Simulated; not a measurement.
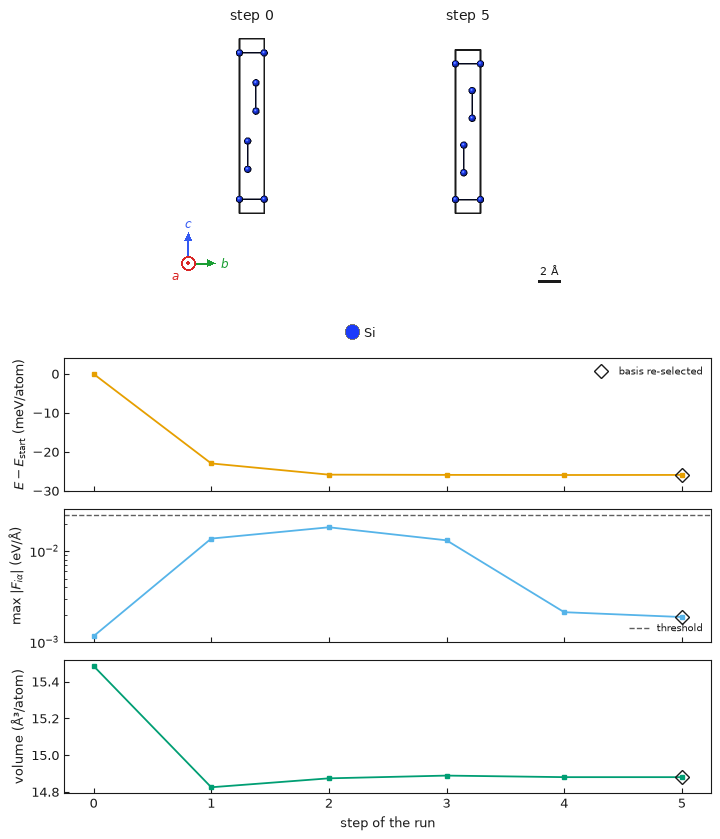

First and last geometry of a relaxation of solid Si (set up in R-3m), with the history of the run. The picture is a ball-and-stick view of the conventional cell (3 times the calculation's cell), seen along the a axis. Lengths and directions refer to the drawn axes.

Case: 4 of 4 Li taken out, relaxed.

Computed with an electronic-structure code, DFT PBE, scalar-relativistic, plane waves, PAW. Settings: plane-wave cutoff 420 eV; k-point mesh 18 × 18 × 18; occupations gaussian; smearing width 0.1 eV; no spin polarisation; cell and atoms relaxed; force threshold 0.025 eV/Å; at most 70 steps.

**Read the history and describe the run.**

It converged. After 4 accepted moves (5 points after the start) the energy has fallen by 25.9 meV per atom. The largest force component goes from 0.0012 to 0.0019 eV/Å. The pressure goes from −1.53 to 0.01 GPa. At 1 point the geometry stayed and the basis and grid were re-selected for the new cell (energy shift of less than 0.05 meV per atom at most each time). The largest moves relative to the cell, 0.053 Å, are those of Si atoms. The drawn cell changes as follows: a = b 2.596 → 2.631 Å (+1.3 %), c 15.915 → 14.891 Å (−6.4 %); the volume changes by −3.9 %. Near-neighbour distances that change, for instance: Si–Si 2.577 → 2.517 Å, Si–Si 2.596 → 2.631 Å. The space group stays R-3m (No. 166). The run took 9.6 s on 2 threads of AMD EPYC 9R45 96-Core Processor (Zen 5) (shared host), peak memory 0.54 GiB.
